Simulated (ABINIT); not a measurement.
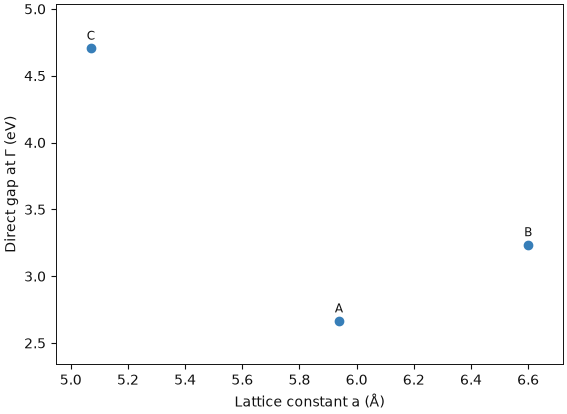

Direct gap at Γ, for three zincblende crystals against the lattice constant, each in its database cell. All by ABINIT with PBE, without spin-orbit coupling, no moments; potentials: JTH PAW PBE v2.0.

Question: Which letter is which compound? They are MgSe, BeSe and CaSe.

Answer: A is MgSe; B is CaSe; C is BeSe.

Question: How does the value at Γ change from Be to Ca?

Answer: BeSe 4.71, MgSe 2.67 and CaSe 3.24 eV: it doesn't move in one direction down the group.

| compound | a (Å) | k mesh | Γ (eV) | smallest gap found (eV) |
| --- | --- | --- | --- | --- |
| BeSe | 5.070 | 9×9×9 | 4.71 | 2.61 |
| MgSe | 5.938 | 8×8×8 | 2.67 | 2.67 |
| CaSe | 6.600 | 7×7×7 | 3.24 | 3.15 |

Spin-orbit coupling is left out, which matters for Se. LDA, GGA and most meta-GGA functionals understate gaps. The usual form of MgSe is rocksalt. The usual form of CaSe is rocksalt. The cells aren't all at rest for this functional, so they lie at different pressures. In BeSe and CaSe the smallest gap is indirect or lies off these points.

Time and hardware: 3 timed runs behind this (PBE single point; inputs of 2 atoms) needed 11 to 18 s of wall time each, on one thread of Arm Neoverse V1 or Arm Neoverse V2. Launch command: `abinit run.abi > log 2>&1`. The hosts were shared, so the times are rough.
